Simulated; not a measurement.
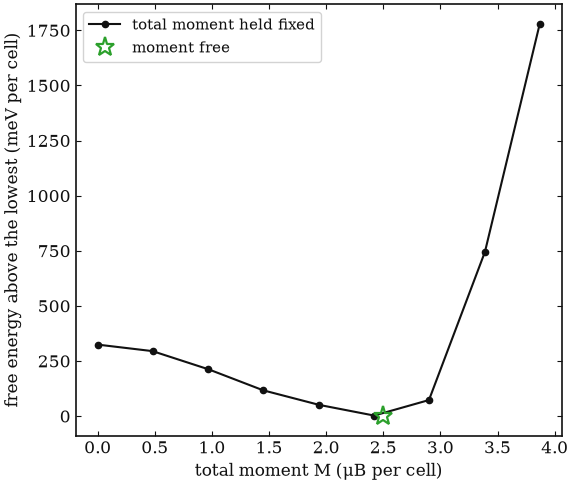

Fixed-spin-moment scan.
- system: CrN (Fm-3m, 2 atoms in the cell)
- method: unnamed code, DFT, PBE, PAW, plane waves, scalar-relativistic; cutoff 420 eV, 8×8×8 k-mesh, Fermi–Dirac smearing of 0.02 eV, collinear spins

Question: What does the curve say about the magnetic state?

Answer: Among the held moments the energy is lowest at M = 2.4 μB. The best free run ends at M = 2.5 μB, at or below every held value. Antiparallel orders weren't tried, and these are the states found from these starts; lower ones may exist.

Question: How far does the point at M = 0 lie above the minimum?

Answer: About 320 meV per cell. That run is non-magnetic, so this is the energy of forming the moments.

Run times: 11 timed runs behind this (inputs of 2 atoms) took 0.65 to 2.2 s of wall time each (median 0.93 s), on 2 threads (processor not recorded). The program was a development build.
